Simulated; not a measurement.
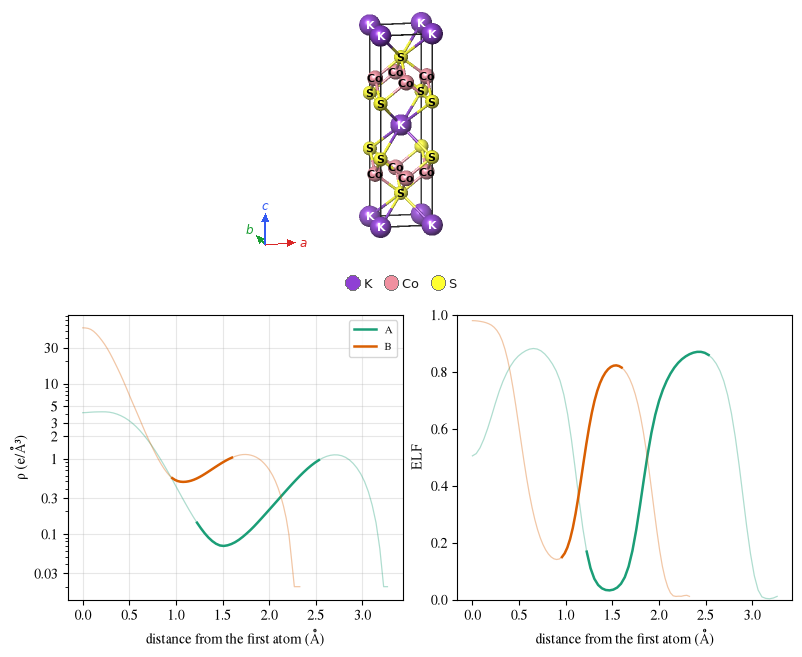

The picture shows: KCo2S2. Valence charge density (pseudo) and ELF along straight lines between neighbouring atoms. Thin, pale parts lie inside the atomic spheres. The structure is drawn too.

Space group I4/mmm; a cell that goes back to a database of computed crystals (as listed there, or changed since), not necessarily the ambient phase; not relaxed (largest force 0.7 eV/Å); spin-polarised.

All numbers below come from DFT PBE, scalar-relativistic, plane waves, PAW.

The density is the valence pseudo-density of a PAW calculation; it isn't the true density close to the nuclei.

The calculation's input:

```
crystal:
  lattice:
    - [-1.8366993033, 1.8366993033, 6.8277006945]
    - [1.8366993033, -1.8366993033, 6.8277006945]
    - [1.8366993033, 1.8366993033, -6.8277006945]
  atoms:
    - { symbol: K, position: [0.0, 0.0, 0.0] }
    - { symbol: Co, position: [0.25, 0.75, 0.5], spin: 2.09 }
    - { symbol: Co, position: [0.75, 0.25, 0.5], spin: 2.09 }
    - { symbol: S, position: [0.64527043, 0.64527043, 0.0], spin: 0.18 }
    - { symbol: S, position: [0.35472957, 0.35472957, 0.0], spin: 0.18 }
basis:
  ecutwfc: 420
kpoints:
  mp_grid: { grid: [14, 14, 14] }
hamiltonian:
  xc: pbe
scf:
  occupations: { method: gaussian, width: 0.1 }
output:
  forces: true
  stress: true
  eigenvalues: true
  populations: true
  write_density: true
  write_potential: true
  elf: true
  volumetric_format: npy
magnetization:
  spin_polarized: true
```

Launched as:

```sh
dft run input.yaml --threads 1 --pin off --max-ram 2560MiB --backend cpu --events-out ev --progress --plain --runs-dir out
```

Below, planes, directions and counts refer to the conventional cell (a = 3.67 Å, b = 3.67 Å, c = 13.66 Å, α = 90.00°, β = 90.00°, γ = 90.00°).

> Which curve belongs to which contact (Co–S and K–S)? The first atom named is at distance zero.

Curve A: K–S (3.27 Å): ρ is about 0.08 e/Å³ halfway; the ELF peaks at about 0.85 in the valence shell of S, 0.9 Å from its nucleus, and drops to about 0.05 between the two atoms: no shared electron pair shows on this line. Curve B: Co–S (2.33 Å): the density is about 0.51 e/Å³ at the midpoint; the ELF peaks at about 0.80 in the valence shell of S, 0.8 Å from its nucleus, and is about 0.40 at the midpoint.

Run time: the PBE single point behind this (5 atoms in its input) took 2 min of wall time on one thread of Intel Xeon at 2.6 GHz (Ice Lake), with a peak memory of 1.2 GiB. The host was shared, so the time is rough. The program was a development build.
